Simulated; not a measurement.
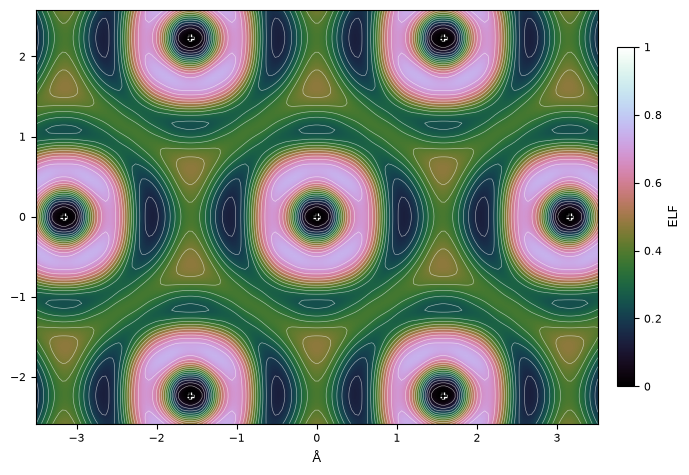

The electron localisation function on a plane through atoms (crosses mark nuclei in the plane).

All numbers below come from DFT PBE+D3(BJ), scalar-relativistic, plane waves, PAW.

Candidates:
A. W, a = 3.16 Å, b = 3.16 Å, c = 3.16 Å, α = 90.00°, β = 90.00°, γ = 90.00°. Space group Im-3m.
B. SiW27Cl4 (slab), a = 8.21 Å, b = 8.21 Å, c = 24.81 Å, α = 90.00°, β = 90.00°, γ = 109.47°. 
C. InSe (slab), a = 4.03 Å, b = 4.03 Å, c = 54.15 Å, α = 90.00°, β = 90.00°, γ = 120.00°. 

**Which system is this?**

Candidate A: W on the (101) plane of the conventional cell, which holds W. W–W (2.74 Å): the ELF is about 0.40 at the midpoint.

Time and hardware: 3 timed runs behind this needed 1.4 s to 9.8 min of wall time each, on 2 to 8 threads of various AMD EPYC and Intel Xeon processors. The hosts were shared, so the times are rough. The program was a development build.
